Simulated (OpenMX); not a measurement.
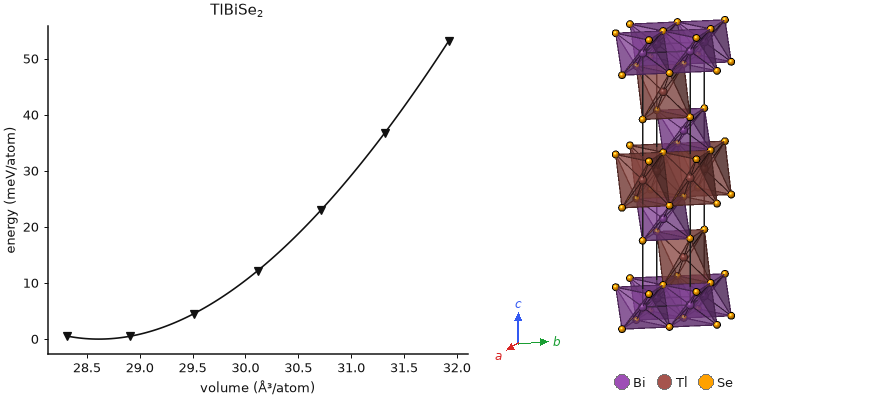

The figure shows the energy against volume for TlBiSe₂, space group R-3m (No. 166). The conventional cell is drawn beside the plot.

Cell as given: a = 7.978 Å, b = 7.978 Å, c = 7.978 Å, α = 31.14°, β = 31.14°, γ = 31.14°; 4 atoms.

Method: DFT in numerical atomic orbitals with pseudopotentials, no spin polarisation; energies at scaled volumes of the given cell, shape and fractions fixed, counted from the fit's minimum, third-order Birch-Murnaghan fit (OpenMX 3.8.5). Level: LDA.

k mesh 7×7×7; occupations Fermi–Dirac; smearing width 0.05 eV; potentials OpenMX 2013 LDA set; program settings basis standard, basis files Bi Bi8.0-s3p2d2f1, basis files Tl Tl8.0-s3p2d2f1, basis files Se Se7.0-s3p2d2, grid cutoff 6802.85 eV.

The numbers behind the figure:

```
volume (Å³/atom)  energy (meV/atom)
           28.31               0.55
           28.91               0.53
           29.51               4.52
           30.12              12.19
           30.72              23.03
           31.32              36.79
           31.92              53.08
```

Limits of the calculation: few d functions beyond semicore; spin-orbit coupling left out, heavy elements; the atomic fractions, and in a volume scan the shape, are frozen while scaling, which makes layered, chain and framework solids too stiff.

Timing: 7 of the runs behind this (LDA single point; inputs of 4 atoms) took 4.3 to 6.5 min of wall time each (median 5.4 min), on one thread of AMD EPYC 7R43 (Zen 3). Launch command: `openmx TlBiSe2.dat -nt 1 > TlBiSe2.std`. The hosts were shared with other jobs.
